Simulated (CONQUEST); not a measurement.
Run report: MoS2, converge calculation

- system: MoS2 (P1, 12 atoms in the cell)
- method: Kohn-Sham DFT of a periodic cell, PBEsol, PseudoDojo NC PBEsol, no spin polarisation (CONQUEST 1.3)

The structure derives from a Materials Project entry. It belongs to a series of runs on one base structure; here: k_mesh = [12, 7, 2].

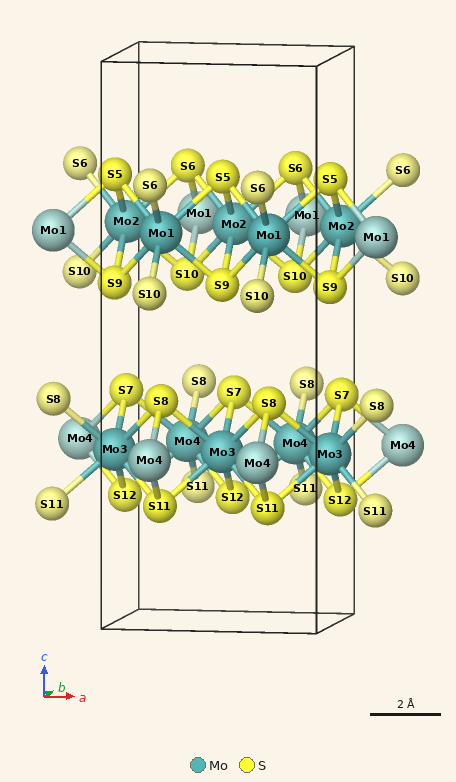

*The structure (ball-and-stick view of the 2 × 1 repeat of the cell, with the vacuum cut short, seen slightly off an axis; neighbours outside the cell are drawn fainter; atoms are numbered from 1 in the order of the input).*

Near neighbours in the crystal (not all of them lie inside the picture): Mo has 6 S at 2.35 to 2.48 Å; S has 3 Mo at 2.35 to 2.48 Å.

**Results in brief**

```json
{"quantity": "outcome", "value": "converged"}
{"quantity": "space group (tolerance 0.01 Å)", "value": "P1 (1)"}
{"quantity": "electrons treated", "value": "104"}
{"quantity": "free energy", "value": "−10055.2493 eV"}
{"quantity": "Fermi energy of the self-consistent step", "value": "−4.951 eV"}
{"quantity": "gap on the k-point mesh", "value": "1.15 eV"}
{"quantity": "pressure", "value": "−0.28 GPa"}
{"quantity": "largest force (length of the vector)", "value": "1.321 eV/Å"}
{"quantity": "hardware", "value": "1 thread of Intel Xeon (Granite Rapids), 64 GiB of memory available, shared host"}
{"quantity": "wall time", "value": "8 min"}
{"quantity": "peak memory", "value": "1.8 GiB"}
```

**Input file**
```
IO.Title MoS2
IO.Coordinates coords.dat
IO.FractionalAtomicCoords T
IO.Iprint 2
IO.Iprint_init 1
General.NumberOfSpecies 2
General.PseudopotentialType hamann
AtomMove.TypeOfRun static
AtomMove.FullStress T
Grid.GridCutoff 120
DM.SolutionMethod diagon
Diag.MPMesh T
Diag.GammaCentred T
Diag.MPMeshX 12
Diag.MPMeshY 7
Diag.MPMeshZ 2
Diag.kT 0.00183747
minE.SCTolerance 1e-6
SC.MaxIters 100
IO.AtomChargeOutput T
SC.KerkerPreCondition T
SC.KerkerFactor 0.3
SC.LinearMixingFactor 0.3
%block ChemicalSpeciesLabel
1 95.940 Mo
2 32.070 S
%endblock
```

Launched with:
```bash
OMP_NUM_THREADS=1 Conquest
```

**Output**
```
Simulation cell dimensions:     6.0179 a0 x    10.4233 a0 x    40.9514 a0

      Atomic coordinates (a0)
         Atom         X         Y         Z  Species
            1    2.9868    1.7920    6.1056        1
            2    5.9957    7.0036    6.1056        1
            3    0.0352    3.5330   34.8717        1
            4    3.0442    8.7447   34.8717        1
            5    0.0740    3.4951    9.0734        2
            6    3.0829    8.7068    9.0734        2
            7    0.0032    6.9396   37.7849        2
            8    3.0121    1.7279   37.7849        2
            9    0.0670    3.3932    3.1247        2
           10    3.0760    8.6049    3.1247        2
           11    2.9396    1.7146   32.0077        2
           12    5.9486    6.9262   32.0077        2

         Monkhorst-Pack mesh:  12 x   7 x   2 gamma-centred
        This calculation includes non-local pseudopotentials,
         with a maximum core radius of      7.91802317

    Job title: MoS2
    Job to be run: static calculation

    Ground state search:
      Support functions represented with PAO basis
      1:1 PAO to SF mapping
      Non-spin-polarised electrons
      Solving for the K matrix using diagonalisation
      Using Fermi-Dirac smearing

    Integration grid size:     32 x   60 x  216

    Integration grid spacing:  0.188 a0 x 0.174 a0 x 0.190 a0

    Number of species:  2
    --------------------------------------------------------
    |   #  mass (au)  Charge (e)  SF Rad (a0)  NSF  Label  |
    --------------------------------------------------------
    |   1     95.940      14.000        8.152   19  Mo     |
    |   2     32.070       6.000        6.446   13  S      |
    --------------------------------------------------------
          SCF tolerance:                 0.00000100
          SCF iterations:               100

    LibXC version:  6. 2. 2
    Using the GGA functional Perdew, Burke & Ernzerhof SOL
    Using the GGA functional Perdew, Burke & Ernzerhof SOL

           radial cut-off to be used is taken to be max PAO cut-off radius for this species:    7.918023

           greatest ang. mom. for making density from PAOs:  2

           radial cut-off to be used is taken to be max PAO cut-off radius for this species:    6.083497

           greatest ang. mom. for making density from PAOs:  2
    Minimum blocs/proc is     6480. Maximum blocs/proc is     6480
    set_atom_dens: In set_atomic_density, electrons :     104.000000000000
 matrix_size & matrix_size_padH =          180         180

    Screened ion int: energy:    -289.216805865378 Ha

    new_SC_potl: Starting.  Tolerance:  0.10000E-05

    PulayMixSC: Starting Pulay mixing, A_up =  0.300 A_dn =  0.300
    PulayMixSC: Spin non-polarised calculation.
    PulayMixSC: with Kerker preconditioning, q0 =  0.300
          Harris-Foulkes Energy            :      -369.766911281835803 Ha
          (TS=0 as O(N) or entropic contribution is negligible)
          DFT Total Energy                 :      -368.721577732573223 Ha
          Total number of electrons        :       104.000000000003254
    PulayMixSC: Pulay iteration     1 residual:              0.35163E-02
          Harris-Foulkes Energy            :      -369.637120447716427 Ha
          (TS=0 as O(N) or entropic contribution is negligible)
          DFT Total Energy                 :      -369.143500201370216 Ha
          Total number of electrons        :       104.000022047626416
    PulayMixSC: Pulay iteration     2 residual:              0.24687E-02
          Harris-Foulkes Energy            :      -369.527040810798667 Ha
          (TS=0 as O(N) or entropic contribution is negligible)
          DFT Total Energy                 :      -369.514131156047256 Ha
          Total number of electrons        :       104.000070492208891
    PulayMixSC: Pulay iteration     3 residual:              0.64960E-03
          Harris-Foulkes Energy            :      -369.541074365631516 Ha
          (TS=0 as O(N) or entropic contribution is negligible)
          DFT Total Energy                 :      -369.459386595502679 Ha
          Total number of electrons        :       104.000058659841557
    PulayMixSC: Pulay iteration     4 residual:              0.10004E-02
          Harris-Foulkes Energy            :      -369.523875498754649 Ha
          (TS=0 as O(N) or entropic contribution is negligible)
          DFT Total Energy                 :      -369.521718288232080 Ha
          Total number of electrons        :       104.000077609873955
    PulayMixSC: Pulay iteration     5 residual:              0.14716E-03
          Harris-Foulkes Energy            :      -369.523557570770663 Ha
          (TS=0 as O(N) or entropic contribution is negligible)
          DFT Total Energy                 :      -369.523417399058587 Ha
          Total number of electrons        :       104.000072528882242
    PulayMixSC: Pulay iteration     6 residual:              0.46736E-04
          Harris-Foulkes Energy            :      -369.523565995621084 Ha
          (TS=0 as O(N) or entropic contribution is negligible)
          DFT Total Energy                 :      -369.523427551770283 Ha
          Total number of electrons        :       104.000072998315005
    PulayMixSC: Pulay iteration     7 residual:              0.44896E-04
          Harris-Foulkes Energy            :      -369.523562377475855 Ha
          (TS=0 as O(N) or entropic contribution is negligible)
          DFT Total Energy                 :      -369.523589750580356 Ha
          Total number of electrons        :       104.000073368465848
    PulayMixSC: Pulay iteration     8 residual:              0.14275E-04
          Harris-Foulkes Energy            :      -369.523570630227596 Ha
          (TS=0 as O(N) or entropic contribution is negligible)
          DFT Total Energy                 :      -369.523590270493173 Ha
          Total number of electrons        :       104.000073469942194
    PulayMixSC: Pulay iteration     9 residual:              0.10918E-04
          Harris-Foulkes Energy            :      -369.523577032317007 Ha
          (TS=0 as O(N) or entropic contribution is negligible)
          DFT Total Energy                 :      -369.523590640576288 Ha
          Total number of electrons        :       104.000073467706414
    PulayMixSC: Pulay iteration    10 residual:              0.85767E-05
          Harris-Foulkes Energy            :      -369.523586927569113 Ha
          (TS=0 as O(N) or entropic contribution is negligible)
          DFT Total Energy                 :      -369.523589481234751 Ha
          Total number of electrons        :       104.000073355936451
    PulayMixSC: Pulay iteration    11 residual:              0.41061E-05
          Harris-Foulkes Energy            :      -369.523588806467046 Ha
          (TS=0 as O(N) or entropic contribution is negligible)
          DFT Total Energy                 :      -369.523589601177719 Ha
          Total number of electrons        :       104.000073364150552
    PulayMixSC: Pulay iteration    12 residual:              0.37426E-05
          Harris-Foulkes Energy            :      -369.523593513189041 Ha
          (TS=0 as O(N) or entropic contribution is negligible)
          DFT Total Energy                 :      -369.523589605331495 Ha
          Total number of electrons        :       104.000073380677691
    PulayMixSC: Pulay iteration    13 residual:              0.30331E-05
          Harris-Foulkes Energy            :      -369.523596122184358 Ha
          (TS=0 as O(N) or entropic contribution is negligible)
          DFT Total Energy                 :      -369.523589323567080 Ha
          Total number of electrons        :       104.000073349843973
    PulayMixSC: Pulay iteration    14 residual:              0.25872E-05
          Harris-Foulkes Energy            :      -369.523597845171821 Ha
          (TS=0 as O(N) or entropic contribution is negligible)
          DFT Total Energy                 :      -369.523589396871898 Ha
          Total number of electrons        :       104.000073328550712
    PulayMixSC: Pulay iteration    15 residual:              0.23077E-05
          Harris-Foulkes Energy            :      -369.523598431717232 Ha
          (TS=0 as O(N) or entropic contribution is negligible)
          DFT Total Energy                 :      -369.523589517655466 Ha
          Total number of electrons        :       104.000073332509572
    PulayMixSC: Pulay iteration    16 residual:              0.21921E-05
          Harris-Foulkes Energy            :      -369.523599055773388 Ha
          (TS=0 as O(N) or entropic contribution is negligible)
          DFT Total Energy                 :      -369.523589608413374 Ha
          Total number of electrons        :       104.000073345873886
    PulayMixSC: Pulay iteration    17 residual:              0.20250E-05
          Harris-Foulkes Energy            :      -369.523599214952185 Ha
          (TS=0 as O(N) or entropic contribution is negligible)
          DFT Total Energy                 :      -369.523589759779156 Ha
          Total number of electrons        :       104.000073338665445
    PulayMixSC: Pulay iteration    18 residual:              0.18608E-05
          Harris-Foulkes Energy            :      -369.523599197022122 Ha
          (TS=0 as O(N) or entropic contribution is negligible)
          DFT Total Energy                 :      -369.523589930127230 Ha
          Total number of electrons        :       104.000073336135557
    PulayMixSC: Pulay iteration    19 residual:              0.17846E-05
          Harris-Foulkes Energy            :      -369.523598976382686 Ha
          (TS=0 as O(N) or entropic contribution is negligible)
          DFT Total Energy                 :      -369.523590631278125 Ha
          Total number of electrons        :       104.000073344306728
    PulayMixSC: Pulay iteration    20 residual:              0.15548E-05
          Harris-Foulkes Energy            :      -369.523598708677582 Ha
          (TS=0 as O(N) or entropic contribution is negligible)
          DFT Total Energy                 :      -369.523590924652865 Ha
          Total number of electrons        :       104.000073348850947
    PulayMixSC: Pulay iteration    21 residual:              0.14527E-05
          Harris-Foulkes Energy            :      -369.523598392972701 Ha
          (TS=0 as O(N) or entropic contribution is negligible)
          DFT Total Energy                 :      -369.523591259014154 Ha
          Total number of electrons        :       104.000073345065630
    PulayMixSC: Pulay iteration    22 residual:              0.13707E-05
          Harris-Foulkes Energy            :      -369.523598188964570 Ha
          (TS=0 as O(N) or entropic contribution is negligible)
          DFT Total Energy                 :      -369.523591603024272 Ha
          Total number of electrons        :       104.000073338773802
    PulayMixSC: Pulay iteration    23 residual:              0.13098E-05
          Harris-Foulkes Energy            :      -369.523598093647081 Ha
          (TS=0 as O(N) or entropic contribution is negligible)
          DFT Total Energy                 :      -369.523592063731826 Ha
          Total number of electrons        :       104.000073343022123
    PulayMixSC: Pulay iteration    24 residual:              0.12201E-05
          Harris-Foulkes Energy            :      -369.523598052562363 Ha
          (TS=0 as O(N) or entropic contribution is negligible)
          DFT Total Energy                 :      -369.523592274792804 Ha
          Total number of electrons        :       104.000073343241226
    PulayMixSC: Pulay iteration    25 residual:              0.11783E-05
          Harris-Foulkes Energy            :      -369.523597959394067 Ha
          (TS=0 as O(N) or entropic contribution is negligible)
          DFT Total Energy                 :      -369.523592547492456 Ha
          Total number of electrons        :       104.000073336536900
    PulayMixSC: Pulay iteration    26 residual:              0.11292E-05
          Harris-Foulkes Energy            :      -369.523597840376908 Ha
          (TS=0 as O(N) or entropic contribution is negligible)
          DFT Total Energy                 :      -369.523592818422912 Ha
          Total number of electrons        :       104.000073330749558
    PulayMixSC: Pulay iteration    27 residual:              0.10844E-05
          Harris-Foulkes Energy            :      -369.523597750336421 Ha
          (TS=0 as O(N) or entropic contribution is negligible)
          DFT Total Energy                 :      -369.523592970198877 Ha
          Total number of electrons        :       104.000073332125837
    PulayMixSC: Pulay iteration    28 residual:              0.10572E-05
          Harris-Foulkes Energy            :      -369.523597555136575 Ha
          (TS=0 as O(N) or entropic contribution is negligible)
          DFT Total Energy                 :      -369.523593168908690 Ha
          Total number of electrons        :       104.000073338350873
    PulayMixSC: Pulay iteration    29 residual:              0.10094E-05
          Harris-Foulkes Energy            :      -369.523597329633560 Ha
          (TS=0 as O(N) or entropic contribution is negligible)
          DFT Total Energy                 :      -369.523593301688607 Ha
          Total number of electrons        :       104.000073335310532
    PulayMixSC: Pulay iteration    30 residual:              0.97215E-06
    PulayMixSC: Reached SCF tolerance of  0.97215E-06 after     30 iterations
      | Number of electrons      =       104.000073
      |* band energy as 2Tr[K.H] =       -84.725984333887027 Ha
      |  screened ion-ion energy =      -289.216805865378319 Ha
      |  Ha correction           =         3.681480695956221 Ha
      |  XC correction           =         0.737684078116316 Ha
      |* Harris-Foulkes energy   =      -369.523597329633560 Ha
      |* DFT total energy        =      -369.523593301688607 Ha
      |  estimated accuracy      =        -0.000004027944954 Ha

    force: Forces on atoms (Ha/a0)
    force:  Atom   X              Y              Z
    force:     1   0.0190575123  -0.0171893789  -0.0009459228
    force:     2   0.0190575123  -0.0171893789  -0.0009459228
    force:     3  -0.0150848783  -0.0170729770   0.0094885168
    force:     4  -0.0150848783  -0.0170729770   0.0094885168
    force:     5  -0.0097539791   0.0042607723  -0.0026196720
    force:     6  -0.0097539791   0.0042607723  -0.0026196720
    force:     7   0.0038534458   0.0075422897   0.0111847830
    force:     8   0.0038534458   0.0075422897   0.0111847830
    force:     9  -0.0097311728   0.0129833917   0.0024427625
    force:    10  -0.0097311728   0.0129833917   0.0024427625
    force:    11   0.0114917654   0.0091900399  -0.0192322205
    force:    12   0.0114917654   0.0091900399  -0.0192322205

    force: Maximum force :        0.01923222(Ha/a0) on atom        11 in z direction
    force: Force Residual:        0.02017114 Ha/a0
    force: Total stress:          1.07370546     0.52049600     0.48318658 GPa
                             0.52049600     1.00020081     0.67846234
                             0.48318658     0.67846234    -1.24664736
    force: Average pressure:     -0.27575297 GPa

    force: Finished force
    get_E_and_F: Change in energy during last step of electronic optimisation:  0.22550E-06

    BIBLIOGRAPHY: Please consider citing the following references in the conquest.bib file

    CONQUEST:         Bowler2002pt, Miyazaki2004, Nakata2020
    Basis:            Bowler2019
    DM:               Bowler:2006xr
    Pseudopotentials: Hamann2013, Bowler2019
    XC references from LibXC:
```

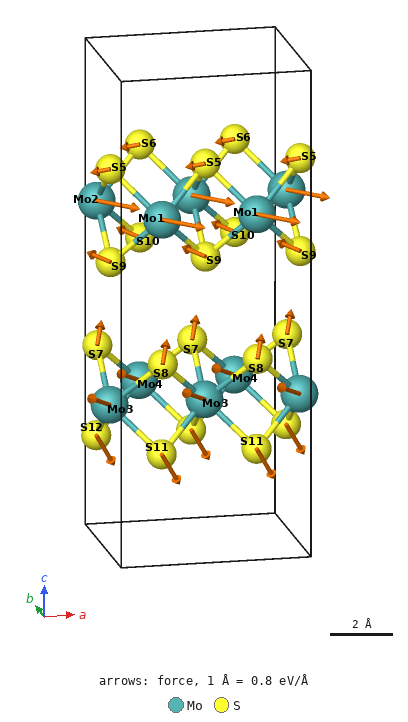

*Forces on the atoms as orange arrows (ball-and-stick view of the 2 × 1 repeat of the cell, with the vacuum cut short, seen slightly off an axis; atoms are numbered from 1 in the order of the input).*

The largest act on Mo1, Mo2 (1.32 eV/Å); Mo3, Mo4 (1.27 eV/Å); S11, S12 (1.25 eV/Å); S9, S10 (0.84 eV/Å), among others. The geometry is not a stationary point of this energy.

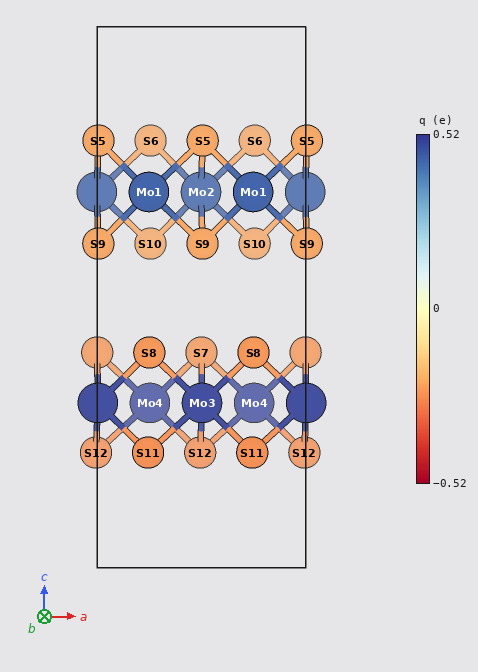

*Mulliken charges, as the colour of each atom (ball-and-stick view of the 2 × 1 repeat of the cell, with the vacuum cut short, along the b axis; atoms are numbered from 1 in the order of the input).*

By element: Mo +0.44 to +0.50 and S −0.25 to −0.22 e.
